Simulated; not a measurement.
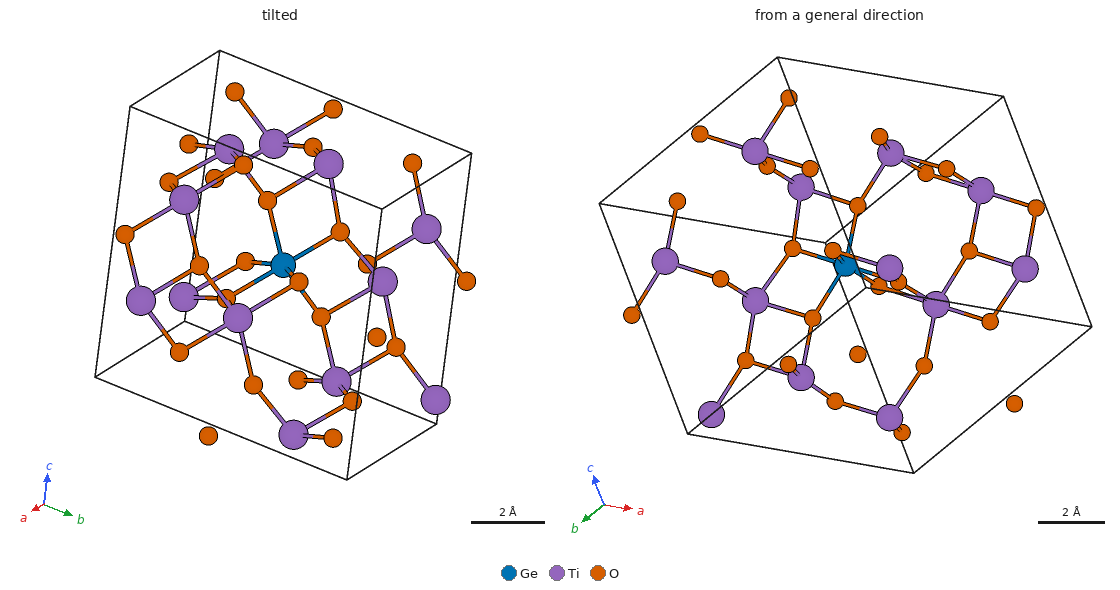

Shown here is a ball-and-stick view of the crystal, taken slightly off an axis and from a general direction. The edges of the supercell are marked. The host is TiO₂, in a cell of 30 sites, and the cell is neutral.

Question: Spot the defect.

Answer: Germanium on a titanium site (a substitutional impurity). It is bonded to six O in a distorted octahedral arrangement at about 1.9 Å. Some metal-metal contacts may not be counted.

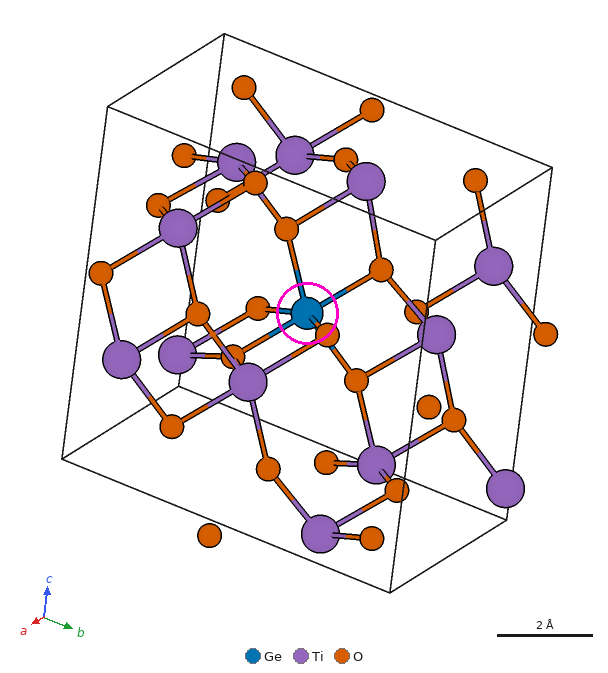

The same cell with a ring at the defect's site.

The atoms were relaxed in the host's cell with DFT PBEsol, scalar-relativistic, plane waves, PAW.

Time and hardware: the PBEsol relaxation behind this (30 atoms in its input) took 28 s of wall time on 8 threads of Arm Neoverse V2, with a peak memory of 1.1 GiB. The machine was shared, so the time is rough. The program was a development build.
